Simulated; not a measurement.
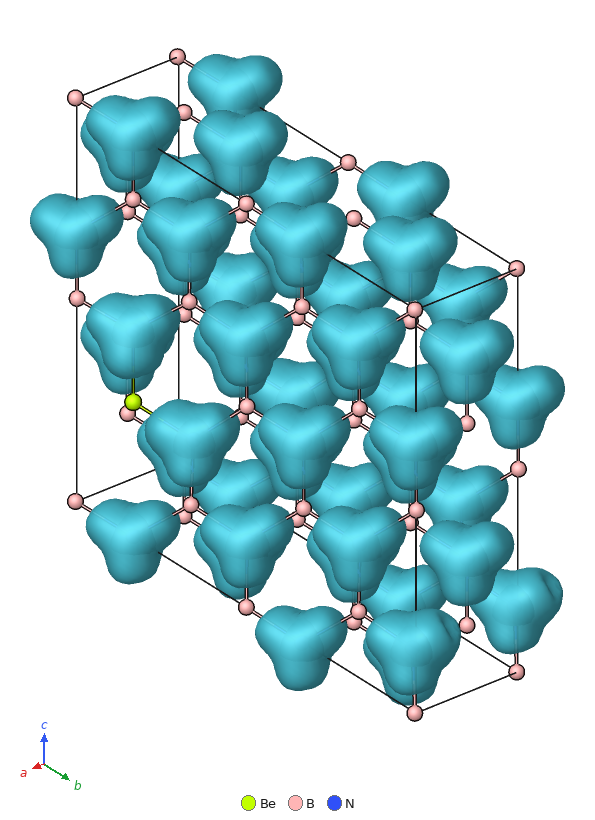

Figure 1: BeB23N24 (cell charge −1, with a compensating background) (cell with a defect). Isosurface of the ELF at 0.7 (cyan), seen slightly off an axis. Core shells and regions of very low density are left out. Sticks mark near contacts.

All numbers below come from DFT PBE, scalar-relativistic, plane waves, PAW.

```
Be B N
1.0
     0.00000    0.00000    8.36122
     7.53641   -4.35115    0.00000
     0.00000    8.70230    0.00000
Be B N
1 23 24
Cartesian
  1.2561 2.1755 0.0000
  5.0410 -0.0097 0.0000
  3.7837 2.1540 0.0000
  2.5012 4.3753 0.0000
  1.2561 6.5459 0.0000
  0.0109 4.3753 0.0000
  6.2803 2.1756 0.0000
  5.0076 4.3415 0.0000
  3.7682 -2.1756 0.0000
  2.5385 -0.0026 0.0000
  7.5100 4.3485 0.0000
  6.2649 -2.1971 0.0000
  0.0005 1.4507 4.1806
  3.7683 -0.7249 4.1806
  2.5117 1.4506 4.1806
  1.2561 3.6254 4.1806
  0.0004 5.8013 4.1806
  6.2812 -0.7257 4.1806
  5.0240 1.4501 4.1806
  3.7673 3.6255 4.1806
  2.5118 5.8013 4.1806
  1.2561 -0.7242 4.1806
  6.2803 3.6263 4.1806
  5.0246 5.8013 4.1806
  7.4536 -2.9486 0.0000
  3.7893 -0.7411 0.0000
  2.5950 1.4025 0.0000
  1.2561 3.7216 0.0000
  7.5332 1.4766 0.0000
  6.2868 -0.7289 0.0000
  5.0486 1.4401 0.0000
  3.7617 3.6222 0.0000
  2.5154 5.8278 0.0000
  1.2561 -0.7177 0.0000
  6.2593 3.6101 0.0000
  5.0000 5.7912 0.0000
  1.2561 0.7252 4.1806
  5.0243 -1.4504 4.1806
  3.7683 0.7251 4.1806
  2.5121 2.9008 4.1806
  1.2561 5.0764 4.1806
  0.0000 2.9007 4.1806
  6.2804 0.7252 4.1806
  5.0242 2.9007 4.1806
  3.7681 5.0764 4.1806
  2.5121 -1.4503 4.1806
  0.0000 7.2520 4.1806
  6.2802 5.0763 4.1806
```

Question: Describe the localisation domains.

Answer: The ELF exceeds this value in 24 regions on N in which the atom's valence shell and bonds are merged, counted in one cell of 48 atoms. Any copies at cell faces, edges or corners count once. Profiles from the grid: B–N (1.41 Å): the ELF peaks at about 0.95 between the atoms, as expected for a shared but strongly polarised pair. Be–N (1.55 Å): the ELF peaks at about 0.95 between the atoms, as expected for a shared but strongly polarised pair.

The PBE relaxation behind this (48 atoms in its input) needed 23 s (wall time) on 4 threads of Arm Neoverse V2, with a peak memory of 1.7 GiB. Command: `dft run input.yaml --threads 4 --pin off --max-ram 6144MiB --backend cpu --events-out ev --progress --plain --runs-dir out`. The host was shared, so the time is rough. The program was a development build.
